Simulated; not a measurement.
**Single-point calculation of Ti$_{3}$Al**

Ti$_{3}$Al (4 atoms in the cell), computed with DFT PBEsol, scalar-relativistic, plane waves, PAW, spin-polarised.

The structure derives from a Materials Project entry. It belongs to a series of runs on one base structure; here: atom 1 (Ti) moved -0.100 A towards its neighbour atom 2 (Ti) at 3.192 A. Figures and captions count atoms from 1; the log counts them from 0 in places.

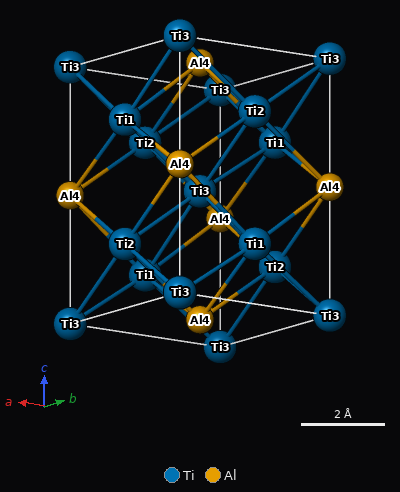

**Figure 1.** The structure as given in the input (ball-and-stick view of the cell 2 times as large as that of the calculation, set on its symmetry axes, seen at an oblique angle; atoms are numbered from 1 in the order of the input). Near neighbours in the crystal (not all of them lie inside the picture): Ti has 4 Al at 2.71 to 2.82 Å and 4 Ti at 2.71 to 2.82 Å; Ti has 8 Ti at 2.71 to 2.82 Å; Al has 8 Ti at 2.71 to 2.82 Å.

The input
```yaml
crystal:
  lattice:
    - [0.0, 3.1915212958, 3.1915212958]
    - [3.1915212958, 0.0, 3.1915212958]
    - [3.1915212958, 3.1915212958, 0.0]
  atoms:
    - { symbol: Ti, position: [0.7656665099, 0.7656665099, 0.7343334901], spin: 0.22 }
    - { symbol: Ti, position: [0.25, 0.25, 0.25], spin: 0.22 }
    - { symbol: Ti, position: [0.0, 0.0, 0.0], spin: 0.96 }
    - { symbol: Al, position: [0.5, 0.5, 0.5] }
basis:
  ecutwfc: 420
kpoints:
  mp_grid: { grid: [14, 14, 14] }
hamiltonian:
  xc: pbesol
scf:
  occupations: { method: gaussian, width: 0.15 }
output:
  forces: true
  stress: true
  eigenvalues: true
  populations: true
  write_density: true
  write_potential: true
  elf: true
  volumetric_format: npy
magnetization:
  spin_polarized: true
```

Run on 1 thread of Intel Xeon @ 2.50GHz (Skylake/Cascade Lake), 32 GiB of memory available, shared host.

Launched with:
```bash
dft run input.yaml --threads 1 --pin off --max-ram 2560MiB --backend cpu --events-out ev --progress --plain --runs-dir out
```

Log
```
Engine: dft, x86_64-unknown-linux-gnu
Pseudopotentials: kind: paw
Pseudopotential: Ti, paw, valence charge 12, recommended cutoff 420 eV (normal), Ti.paw
Pseudopotential: Al, paw, valence charge 3, recommended cutoff 420 eV (normal), Al.paw
Functional definition: PBEsol
  exchange = pbesol_x
  correlation = pbesol_c
Crystal: 4 atoms, lattice volume = 65.016 Å³
Basis set: ecut = 420 eV, 1243 PW (Γ), exchange–correlation on 64×64×64 points (8 copies of the dense FFT grid, shifted against one another)
Bands: 25, of which v1, the nominal top of the filled ones, is band 20 counted from 1 (19 counted from 0)
Symmetry: 4 space group operations
Space group: Imm2 (ITA 44), of the structure as read, at distance tolerance 4.0e-5 Å
Magnetic group: BNS 44.229 (UNI 327), of the structure as read, at distance tolerance 4.0e-5 Å
k-points: 428 of 2744 (time reversal used)
Non-local potential: Ti, projectors of the file, l = 0: 3, l = 1: 2, l = 2: 3, l = 3: 1
Non-local potential: Al, projectors of the file, l = 0: 2, l = 1: 2, l = 2: 1
PAW form: soft (Blöchl's): semilocal exchange-correlation on the pseudo side does not see the compensation charge
PAW frozen core: Ti, regenerated for the run's functional, and the local potential with it (the file was generated under x = pbe(κ = 0.804, μ = 0.2195149727645171), c = pbe(β = 0.06672455060314922))
PAW frozen core: Al, regenerated for the run's functional, and the local potential with it (the file was generated under x = pbe(κ = 0.804, μ = 0.2195149727645171), c = pbe(β = 0.06672455060314922))
PAW one-centre angular grid: Ti, 590 points (default); XC on 64 Gauss nodes
PAW one-centre angular grid: Al, 110 points (default); XC on 64 Gauss nodes
Initial density: superposition of atomic densities (chi_scale 0.1, normalization cell)
Starting moments: Σ|m| = 1.4 μB on 3 of 4 sites
Initial wavefunctions: pseudopotential atomic-orbital guess
Functional: x = pbesol(κ = 0.804, μ = 0.12345679012345678), c = pbesol(β = 0.046)
SCF iter   1: F=—  HF=-7947.707656 eV  |F-HF|=—  |Δ(HF+E_count)|=         —  Δρ=3.83e-2 (↑3.83e-2 ↓2.00e-2)  dr2=1.95e0  dr2_m=1.40e-1  M=0.733 μB ∫|m|=0.773 μB  β_m=0.30  ethr=3.10e-3  ⟨swp⟩=4.3  Hψ=85822  notcnv=0
Mixer restart at iter 1: flushing history
preconditioner: auto → Kerker (q_TF=auto, 2.506 Å⁻¹)  [metal: Δε(μ)=0.001 eV  Ē_g=3.774 eV  σ=0.150 eV  W_gap=0.00  n_scr=14 (ndim 8)  ℏωp=17.8 eV  f_vac=0.000  D(μ)=5.74/eV (n_scr^D=64)]
spin=Collinear: Kerker preconditioning applied to the charge; magnetization (m = ρ↑ − ρ↓) channel mixes plain (no charge-response kernel on spin).
SCF iter   2: F=—  HF=-7946.857535 eV  |F-HF|=—  |Δ(HF+E_count)|=   8.50e-1  Δρ=2.19e-2 (↑2.19e-2 ↓1.24e-2)  dr2=6.84e-1  dr2_m=4.48e-2  M=0.897 μB ∫|m|=0.930 μB  β_m=0.49  ethr=3.10e-3  ⟨swp⟩=2.1  Hψ=35569  notcnv=0  defer=2
SCF iter   3: F=—  HF=-7946.731986 eV  |F-HF|=—  |Δ(HF+E_count)|=   1.26e-1  Δρ=6.44e-3 (↑6.44e-3 ↓4.50e-3)  dr2=7.59e-2  dr2_m=4.99e-3  M=1.203 μB ∫|m|=1.227 μB  β_m=0.74  ethr=1.75e-3  ⟨swp⟩=2.2  Hψ=32373  notcnv=0  defer=2
SCF iter   4: F=—  HF=-7946.862255 eV  |F-HF|=—  |Δ(HF+E_count)|=   1.30e-1  Δρ=2.61e-3 (↑2.61e-3 ↓2.56e-3)  dr2=5.66e-3  dr2_m=3.15e-3  M=1.431 μB ∫|m|=1.457 μB  β_m=0.87  ethr=1.95e-4  ⟨swp⟩=2.0  Hψ=36685  notcnv=0  defer=8
SCF iter   5: F=—  HF=-7946.862365 eV  |F-HF|=—  |Δ(HF+E_count)|=   1.10e-4  Δρ=1.66e-3 (↑1.66e-3 ↓1.01e-3)  dr2=7.01e-4  dr2_m=9.22e-4  M=1.564 μB ∫|m|=1.597 μB  β_m=0.94  ethr=1.45e-5  ⟨swp⟩=2.3  Hψ=39086  notcnv=0  defer=11
SCF iter   6: F=—  HF=-7946.862555 eV  |F-HF|=—  |Δ(HF+E_count)|=   1.90e-4  Δρ=6.87e-4 (↑5.52e-4 ↓6.87e-4)  dr2=7.23e-4  dr2_m=9.90e-5  M=1.605 μB ∫|m|=1.641 μB  β_m=0.90  ethr=1.80e-6  ⟨swp⟩=2.0  Hψ=37579  notcnv=0  defer=6
SCF iter   7: F=—  HF=-7946.862778 eV  |F-HF|=—  |Δ(HF+E_count)|=   2.22e-4  Δρ=4.04e-4 (↑4.04e-4 ↓1.80e-4)  dr2=1.25e-4  dr2_m=3.95e-5  M=1.624 μB ∫|m|=1.662 μB  β_m=0.95  ethr=1.80e-6  ⟨swp⟩=2.5  Hψ=35085  notcnv=0  defer=6
SCF iter   8: F=—  HF=-7946.862848 eV  |F-HF|=—  |Δ(HF+E_count)|=   6.99e-5  Δρ=1.75e-4 (↑1.75e-4 ↓5.83e-5)  dr2=2.03e-5  dr2_m=6.37e-6  M=1.636 μB ∫|m|=1.675 μB  β_m=0.97  ethr=3.19e-7  ⟨swp⟩=2.0  Hψ=28301  notcnv=0  defer=6
SCF iter   9: F=—  HF=-7946.862850 eV  |F-HF|=—  |Δ(HF+E_count)|=   1.97e-6  Δρ=3.40e-5 (↑3.40e-5 ↓2.99e-5)  dr2=1.13e-6  dr2_m=4.02e-7  M=1.640 μB ∫|m|=1.679 μB  β_m=0.99  ethr=5.20e-8  ⟨swp⟩=2.5  Hψ=34760  notcnv=0  defer=6
SCF iter  10: F=—  HF=-7946.862850 eV  |F-HF|=—  |Δ(HF+E_count)|=   5.90e-7  Δρ=1.20e-5 (↑1.20e-5 ↓1.04e-5)  dr2=1.76e-7  dr2_m=3.74e-8  M=1.641 μB ∫|m|=1.681 μB  β_m=0.90  ethr=2.91e-9  ⟨swp⟩=2.9  Hψ=39855  notcnv=0  defer=6
SCF iter  11: F=—  HF=-7946.862850 eV  |F-HF|=—  |Δ(HF+E_count)|=   3.60e-8  Δρ=4.38e-6 (↑4.38e-6 ↓2.28e-6)  dr2=2.73e-8  dr2_m=3.18e-9  M=1.642 μB ∫|m|=1.681 μB  β_m=0.93  ethr=4.51e-10  ⟨swp⟩=2.0  Hψ=34345  notcnv=0  defer=6
SCF iter  12: F=—  HF=-7946.862850 eV  |F-HF|=—  |Δ(HF+E_count)|=   1.22e-8  Δρ=1.60e-6 (↑1.60e-6 ↓1.38e-6)  dr2=8.01e-9  dr2_m=2.25e-10  M=1.642 μB ∫|m|=1.681 μB  β_m=0.96  ethr=7.00e-11  ⟨swp⟩=2.0  Hψ=27346  notcnv=0  defer=6
SCF iter  13: F=-7946.862850 eV  HF=-7946.862850 eV  |F-HF|=5.92e-10  |Δ(HF+E_count)|=   2.39e-9  Δρ=6.81e-7 (↑6.81e-7 ↓1.99e-7)  dr2=6.71e-10  dr2_m=5.17e-11  M=1.642 μB ∫|m|=1.682 μB  ethr=2.05e-11  ⟨swp⟩=4.4  Hψ=99856  notcnv=0
SCF 1 converged in 13 iterations: F = -7946.862850 eV  dr2 = 6.71e-10
  greatest PAW one-centre occupation: 0.999 electrons in one spin orbital (limit 2), on the Ti atom at site 2 (counted from 0), in its partial waves of l = 0
```

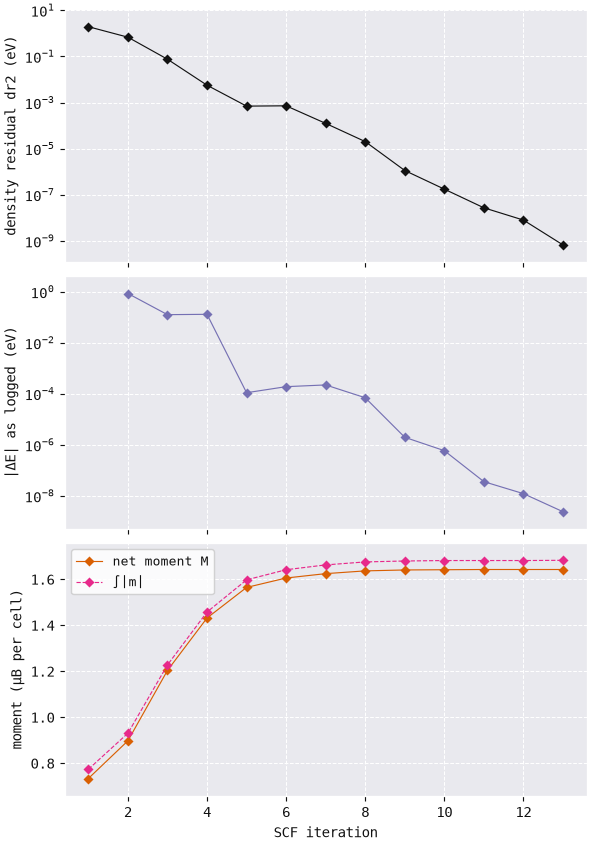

**Figure 2.** Convergence of the self-consistent field: density residual dr2, size of the energy change and magnetic moment against the SCF iteration. The residual falls almost steadily, with no more than small rises. The net moment goes from 0.7 to 1.6 μB per cell.

```
the search or the solves at the SCF's close seem to have found levels that the self-consistency loop had missed (the run counts 2). By its estimate they hold under 1e-12 electrons; where the run keeps them, the occupations were computed again with them
SCF converged after 13 iterations
Magnetization: 1.6418 μB (20.3209 up, 18.6791 down)
Absolute magnetization: 1.6826 μB (∫|ρ↑−ρ↓|, with the PAW one-centre terms)
Spin contamination: 0.0554 ħ² per cell (⟨S²⟩ above its minimum at these occupations)
Per-site moments (μB) at R_I (Å): [(0.1913727051670407, 1.1168169167406592), (0.21046835722112087, 1.140124639038755), (0.8301892923940756, 1.1168169167406592), (-0.015761793507117424, 1.1168169167406594)]
Free energy (F): -7946.862850 eV
Harris-Foulkes:  -7946.862850 eV  (|F-HF|=5.92e-10)
Internal energy: -7946.802495 eV  (E = F + TS)
E sigma→0 (E₀):  -7946.832673 eV
Entropy (-TS):   -0.060355 eV (-15.089 meV/atom)
Fermi energy:    12.367830 eV
--- Per-component energies (eV) ---
  E_band       = -469.556620
  E_kinetic    = 844.198068
  E_local      = -2767.304599  (includes V_loc(G=0)·N_el)
  E_nonlocal   = 40.576089
  E_hartree    = 1162.897686
  E_xc         = -330.838281
  E_vxc        = -395.427685  (∫ρ·V_xc dr)
  E_paw        = -3523.839021  (= ΣΔE_a)
  E_vpaw       = -517.394585  (= ΣTr[D̂ρ^β])
  E_aug_tail   = 0.000372  (compensation charges beyond the density's cutoff)
  E_ewald      = -3372.930101
  E_core_change = 0.437292  (= ΣΔE_core)
  E_smearing   = -0.060355  (= −TS)
  E_closure    = 0.000000  (closes the sum)
  Σ components = -7946.862850   (vs F -7946.862850, Δ=0.00e0)
--- Forces (eV/Å), atoms counted from 1 ---
  atom   1  Ti    -0.00000000     0.00000000    -0.59968199
  atom   2  Ti     0.00000000    -0.00000000     0.02375161
  atom   3  Ti     0.00000000    -0.00000000     0.21006058
  atom   4  Al     0.00000000     0.00000000     0.36586772
  max |Σ_I F_I| component: 2.08e-6 eV/Å
--- Stress (GPa, compression-positive) ---
        0.228255      -0.950434      -0.000000
       -0.950434       0.228255       0.000000
       -0.000000       0.000000       0.172154
  P = ⅓ Tr σ = 0.2096 GPa (2.096 kbar)
--- Band table (eV; the first three rows and the last of 856) ---
  k-point 0 ↑: bands = ["-44.0231", "-43.9011", "-43.7985", "-20.5291", "-20.4789", "-20.4504", "-20.3849", "-20.3827", "-20.3681", "-20.0929", "-20.0680", "-20.0374", "4.6769", "10.4929", "10.4998", "10.5323", "10.5570", "10.5752", "12.0553", "12.0792", "12.1168", "14.5079", "14.5940", "14.7370", "15.2596"]
  k-point 1 ↑: bands = ["-44.0207", "-43.9016", "-43.8004", "-20.5364", "-20.4888", "-20.4568", "-20.3770", "-20.3684", "-20.3628", "-20.0918", "-20.0698", "-20.0412", "4.7391", "10.3795", "10.3872", "10.4734", "10.6982", "10.7482", "12.0441", "12.0572", "12.0895", "14.4082", "14.5135", "14.6699", "15.2481"]
  k-point 2 ↑: bands = ["-44.0138", "-43.9031", "-43.8059", "-20.5511", "-20.5088", "-20.4715", "-20.3605", "-20.3512", "-20.3369", "-20.0888", "-20.0783", "-20.0476", "4.9228", "10.2541", "10.3031", "10.3033", "10.9254", "10.9905", "11.9388", "12.0152", "12.0468", "14.1891", "14.3211", "14.4927", "15.2205"]
  k-point 427 ↓: bands = ["-43.7625", "-43.7496", "-43.1349", "-20.3536", "-20.3174", "-20.2503", "-20.0763", "-20.0669", "-20.0532", "-19.5508", "-19.4503", "-19.4105", "7.2008", "8.7436", "10.6034", "10.6291", "11.8018", "11.8868", "12.2928", "12.6045", "12.6227", "13.7943", "13.8013", "13.8155", "14.8648"]
--- Löwdin populations: 4 sites ---
  site symbol       q [e]    m [muB]
     0     Ti     11.5695     0.2258
     1     Ti     11.5650     0.2432
     2     Ti     11.7303     1.1048
     3     Al      3.8326    -0.0020
  spilling = 0.007758 (of n_electrons = 39.000000)
```

File populations.tsv
```
# site	symbol	l	j	q_up	q_dn
# orbitals = lowdin
# n_electrons = 39.000000
# spilling = 0.007758
0	Ti	0_3S	-	0.941772	0.941502
0	Ti	0_4S	-	0.340100	0.331612
0	Ti	1_3P	-	2.993884	2.990331
0	Ti	2_3D	-	1.621922	1.408412
1	Ti	0_3S	-	0.942032	0.941805
1	Ti	0_4S	-	0.340253	0.331430
1	Ti	1_3P	-	2.993999	2.990504
1	Ti	2_3D	-	1.627801	1.397136
2	Ti	0_3S	-	0.949378	0.950097
2	Ti	0_4S	-	0.410527	0.391424
2	Ti	1_3P	-	2.990872	2.989180
2	Ti	2_3D	-	2.066796	0.982062
3	Al	0_3S	-	0.518499	0.524114
3	Al	1_3P	-	1.396826	1.393161
```

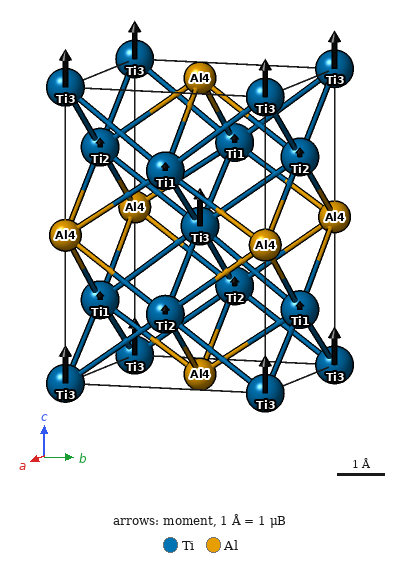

**Figure 3.** Magnetic moments of the sites as black arrows (ball-and-stick view of the cell 2 times as large as that of the calculation, set on its symmetry axes, seen slightly off an axis; atoms are numbered from 1 in the order of the input); small moments hardly show. The run is collinear, so the axis drawn is arbitrary. Site moments: Ti3 (0.83 μB); Ti2 (0.21 μB); Ti1 (0.19 μB). They are counted near the atoms and needn't add up to the moment of the cell.

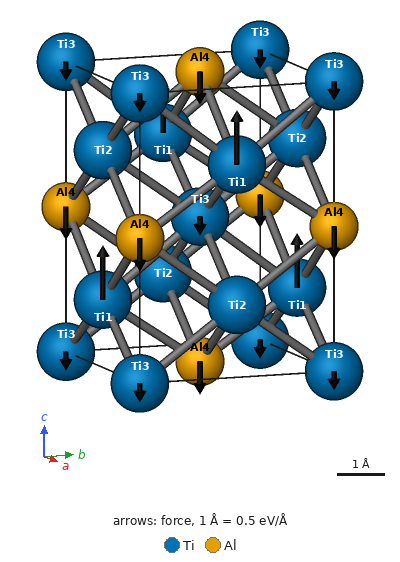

**Figure 4.** Forces on the atoms as black arrows (ball-and-stick view of the cell 2 times as large as that of the calculation, set on its symmetry axes, seen slightly off an axis; atoms are numbered from 1 in the order of the input); the smallest are left out. The largest act on Ti1 (0.60 eV/Å); Al4 (0.37 eV/Å); Ti3 (0.21 eV/Å). The geometry is not a stationary point of this energy.

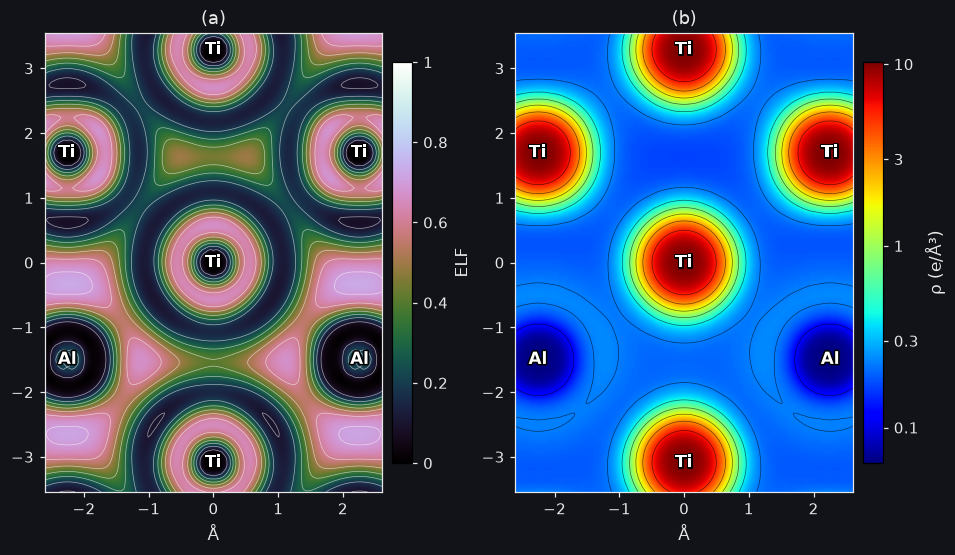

**Figure 5.** (a) electron localisation function; (b) valence charge density (pseudo) on the (100) plane of the conventional cell. Ti–Al (2.71 Å): the density is about 0.22 e/Å³ at the midpoint; the ELF is about 0.30 at the midpoint (no localised pair between them). Ti–Ti (2.76 Å): ρ is about 0.21 e/Å³ halfway; the ELF is about 0.20 at the midpoint; no shared electron pair. Ti–Al (2.76 Å): the density is about 0.21 e/Å³ at the midpoint; the ELF is about 0.30 at the midpoint; no shared electron pair. Ti–Ti (2.82 Å): ρ is about 0.2 e/Å³ halfway; the ELF is about 0.25 at the midpoint (no shared electron pair). Away from the nuclei the density in this plane falls to 0.17 e/Å³ at its lowest. The strong features right at Ti lie inside the PAW spheres (semicore, d or f shells) and say nothing about bonding. Core electrons are frozen (PAW), so the fields are smoothed inside the atomic spheres.

Key numbers

| quantity | value |
| --- | --- |
| outcome | converged |
| space group (tolerance 0.01 Å) | Imm2 (44) |
| electrons treated | 39 |
| free energy | −7946.8629 eV |
| Fermi energy | 12.368 eV |
| gap on the k-point mesh | none (metallic) |
| net moment of the cell | 1.64 μB |
| integrated absolute moment | 1.68 μB |
| pressure | 0.21 GPa |
| largest force (length of the vector) | 0.600 eV/Å |
| wall time | 3.7 min |
| peak memory | 1.3 GiB |
